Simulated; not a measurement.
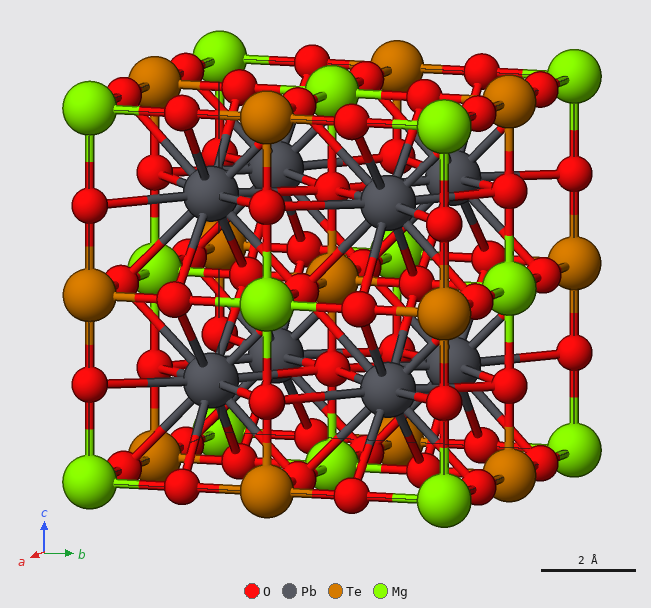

A ball-and-stick rendering, viewed slightly off an axis. The edges of the conventional unit cell are marked. Cell: a = 8.05 Å, b = 8.05 Å, c = 8.05 Å, α = 90.00°, β = 90.00°, γ = 90.00°.

Provenance: a structure as deposited in the Crystallography Open Database, scaled to 102.4 % of the listed volume; not relaxed. An electronic-structure calculation with the program was run on it.

> Explain the picture.

Chemical formula MgTePb$_{2}$O$_{6}$. It belongs to space group Fm-3m (No. 225) and has a face-centred cubic lattice. Type of structure: double perovskite (elpasolite, K₂NaAlF₆ type). It has 40 atoms to the cell (4 Mg, 4 Te, 8 Pb, 24 O). The coordination shell of O holds four Pb, one Te and one Mg in a distorted octahedral arrangement (about 2.8 Å to Pb, 1.9 Å to Te, 2.1 Å to Mg). The neighbours of Pb are twelve O in a cuboctahedral arrangement at about 2.8 Å. Te is coordinated by six O in an octahedral arrangement at about 1.9 Å. The neighbours of Mg are six O in an octahedral arrangement at about 2.1 Å. The bonds build a three-dimensional framework.

The calculation used an electronic-structure code, DFT, PAW plane waves, PBE, with cutoff 420 eV, k-points about 0.23 Å⁻¹ apart, Gaussian smearing of 0.01 eV, no spin polarisation.

> What does the calculation say: metal or gapped?

A semiconductor at this level, with a gap of 2.61 eV on the k-mesh.

> List the Bader charges.

Mg +1.76 e; Te +3.31 e; Pb +1.38 e; O -1.30 e.

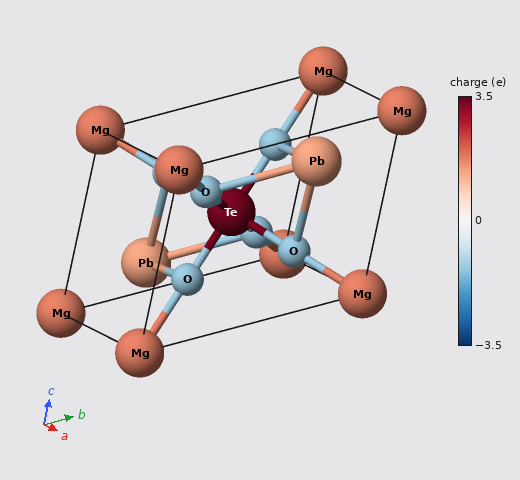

The atoms coloured by those charges. The run's cell of 10 atoms is drawn, so axes and origin can differ from the first picture.

> Can this geometry be taken as optimised?

No. The largest force is 0.53 eV/Å, on O. The pressure is 2.7 GPa, so the cell would expand.

The run behind this (10 atoms in its input) took 71 s of wall time on one thread (processor not recorded). The program was a development build.
